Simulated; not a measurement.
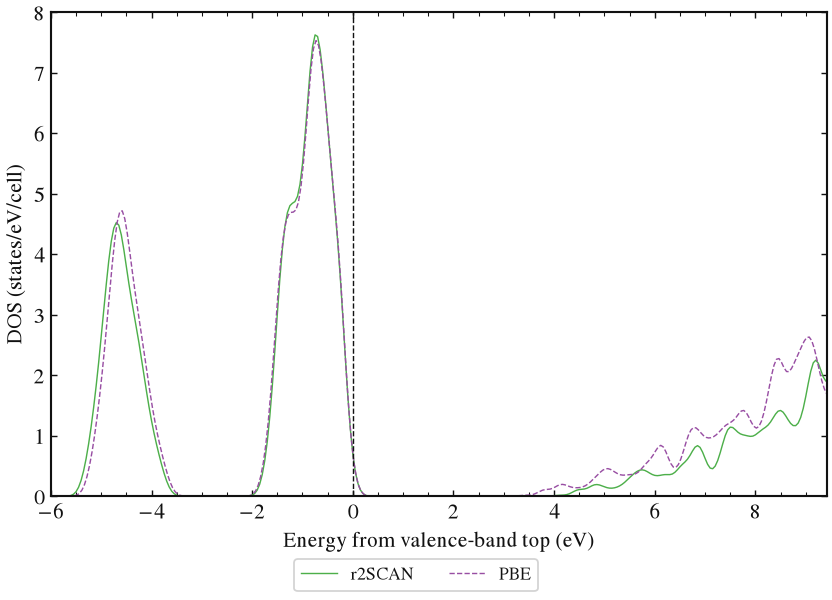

Total densities of states of NaHO, space group P2_1/m (No. 11), 6 atoms in the cell, epitaxial (xy) strain +5.1%, by two methods on the same cell. The curves are built from the levels of the k mesh with Gaussians 0.3 eV wide, which also blur the band edges. Each is counted from its own valence-band top.

What changes from one method to the other?

r2SCAN gives a gap of 4.11 eV and PBE gives a gap of 3.42 eV.

Settings. r2SCAN: DFT, r2SCAN, plane waves, PAW, no spin polarisation, 8×8×6 k mesh, 500 eV cutoff. PBE: DFT, PBE, plane waves, PAW, no spin polarisation, 8×8×6 k mesh, 420 eV cutoff.

Time and hardware: of two timed runs behind this (inputs of 6 atoms), the shorter needed 2 s of wall time and the longer 5.9 s, on 4 threads of Arm Neoverse V2. The hosts were shared, so the times are rough. The program was a development build.
